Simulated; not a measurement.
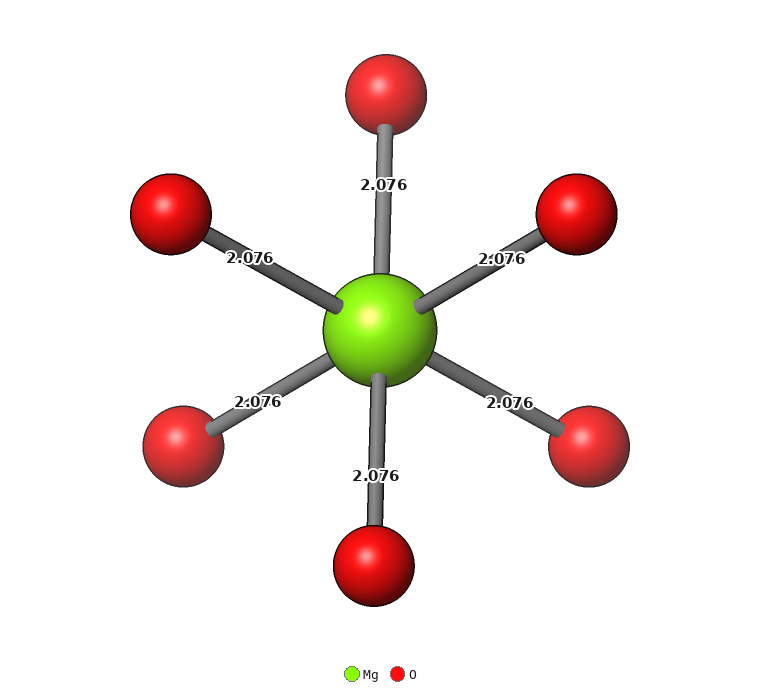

The surroundings of site Mg1 (at 0.000, 0.000, 0.000) in MgZnO₂ in space group R-3m, with bond lengths in Å.

Origin of the cell: coordinates from a relaxation with DFT, LDA, plane waves, PAW.

```yaml
crystal:
  lattice:
    - [2.96842, 0.00000, 0.00000]
    - [-1.48421, 2.57073, 0.00000]
    - [0.00000, 0.00000, 14.42021]
  atoms:
    - { symbol: Mg, position: [0.00000, 0.00000, 0.00000] }
    - { symbol: Zn, position: [0.66667, 0.33333, 0.83333] }
    - { symbol: O, position: [0.33333, 0.66667, 0.91871] }
    - { symbol: O, position: [0.00000, 0.00000, 0.74795] }
    - { symbol: Mg, position: [0.66667, 0.33333, 0.33333] }
    - { symbol: Zn, position: [0.33333, 0.66667, 0.16667] }
    - { symbol: O, position: [0.00000, 0.00000, 0.25205] }
    - { symbol: O, position: [0.66667, 0.33333, 0.08129] }
    - { symbol: Mg, position: [0.33333, 0.66667, 0.66667] }
    - { symbol: Zn, position: [0.00000, 0.00000, 0.50000] }
    - { symbol: O, position: [0.66667, 0.33333, 0.58538] }
    - { symbol: O, position: [0.33333, 0.66667, 0.41462] }
```

Bond valence s = exp((R0 − d)/b), R0 fitted to published crystal structures with b = 0.37 Å; R0 in Å: Mg2+–O 1.677.

Question: Calculate the bond-valence sum of Mg1 from the bonds drawn.

Answer: 6 × 0.340 = 2.04 v.u., against a formal valence of 2: a close match.

Further R0 (Å): Zn2+–O 1.689.

Question: And over the whole structure?

Answer:
```tsv
site	x, y, z	formal valence	bond-valence sum	difference
Mg1	0.000, 0.000, 0.000	+2	2.09	0.09
Zn1	0.667, 0.333, 0.833	+2	1.97	-0.03
O1	0.333, 0.667, 0.919	−2	2.03	0.03
```

These sums include all anions within 5 Å. The global instability index (root mean square of the differences over all atoms) is 0.05 v.u.: little strain. Cells relaxed with LDA tend to have short bonds, which raises the sums.

Run time: the LDA relaxation behind this (4 atoms in its input) took 4.8 s (wall time) on 2 threads of AMD EPYC 9R45 (Zen 5), with a peak memory of 0.42 GiB. Launch command: `dft run input.yaml --threads 2 --pin off --max-ram 2211MiB --backend cpu --events-out ev --progress --plain --runs-dir out`. The host was shared, so the time is rough. The program was a development build.
